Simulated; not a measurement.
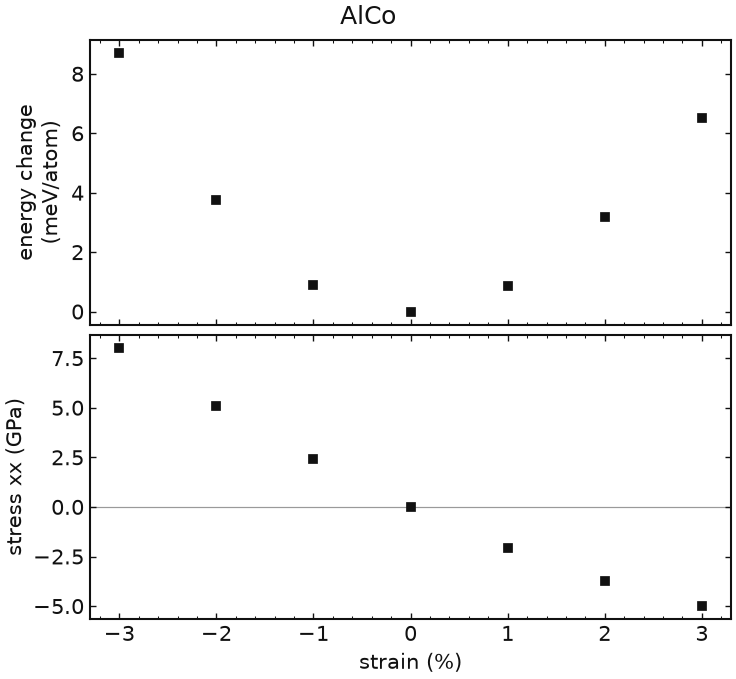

The figure shows the energy change and stress xx against strain for AlCo, space group Pm-3m (No. 221).

The given structure:
```
CELL_PARAMETERS angstrom
2.85190 0.00000 0.00000
0.00000 2.85190 0.00000
0.00000 0.00000 2.85190
ATOMIC_POSITIONS crystal
Al 0.00000 0.00000 0.00000
Co 0.50000 0.50000 0.50000
```

Method: energy, stress and cell of a relaxed crystal along a series of strains, atoms and what the cell freedom names relaxed within the symmetry; stress is positive in compression; plane waves with PAW datasets, Γ-centred k mesh; energies extrapolated to zero smearing. Level: PBE, no spin polarisation.

- wave cutoff: 420 eV
- k mesh: 18×18×18
- occupations: Gaussian
- smearing width: 0.1 eV
- strain kind: uniaxial along a
- cell freedom: lengths b and c free, angles held

Is the given structure stable along this path?

Yes: the energy rises on both sides of the starting structure, which is therefore a minimum along this path.

How does the stress xx vary with strain?

It falls from 8.02 GPa at strain −3 % to −5.00 GPa at 3 %, and changes sign near 0 %.

Caveats: no spin polarisation, a magnetic state may lie lower.

The computed values:

| strain (%) | energy change (meV/atom) | stress xx (GPa) |
| --- | --- | --- |
| −3 | 8.69 | 8.02 |
| −2 | 3.74 | 5.11 |
| −1 | 0.90 | 2.42 |
| 0 | 0.00 | −0.02 |
| 1 | 0.87 | −2.08 |
| 2 | 3.18 | −3.72 |
| 3 | 6.51 | −5.00 |

Wall-clock times with 2 atoms in the input: PBE single point, 2.5 s on one thread of AMD EPYC 7R13 (Zen 3); PBE cell relaxation (6 runs), 47 to 49 s each on one thread of Arm Neoverse V1. Launch command: `dft run input.yaml --threads 1 --pin off --max-ram 2560MiB --backend cpu --events-out ev --progress --plain --runs-dir out`. Each time covers all that its run computed. The hosts were shared, so the times are rough. The program was a development build.
